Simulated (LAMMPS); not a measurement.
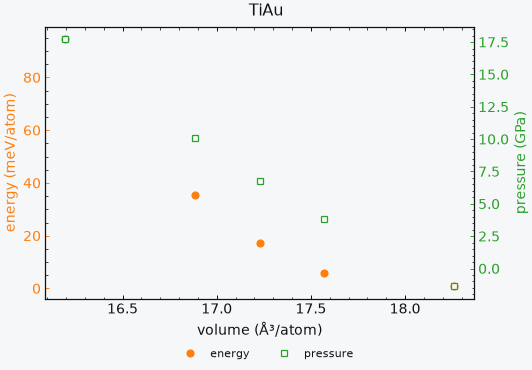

The picture above shows the energy and pressure against volume for TiAu, space group Pm-3m (No. 221).

Cell as given: a = 3.254 Å, b = 3.254 Å, c = 3.254 Å, α = 90.00°, β = 90.00°, γ = 90.00°; 2 atoms.

Calculation (LAMMPS 22 Jul 2025 update 4): interatomic potential or force field; energies at scaled volumes of the given cell, shape and fractions fixed unless a setting frees them, counted from the fit's minimum, third-order Birch-Murnaghan fit. All runs: no spin-orbit coupling.

```json
{"setting": "method", "value": "EAM"}
{"setting": "potentials", "value": "Zhou04_create_eam"}
```

The points at volume 16.54 Å³/atom and 17.92 Å³/atom are left out of the plot. What values does the calculation give there?

| volume (Å³/atom) | energy (meV/atom) | pressure (GPa) |
| --- | --- | --- |
| 16.54 | 60.76 | 13.70 |
| 17.92 | 0.53 | 1.12 |

Keep in mind: cross terms by mixing rule.

Time and hardware: the LAMMPS run behind this took 0.1 s on one thread of Arm Neoverse V1. The host was shared, so the time is rough.
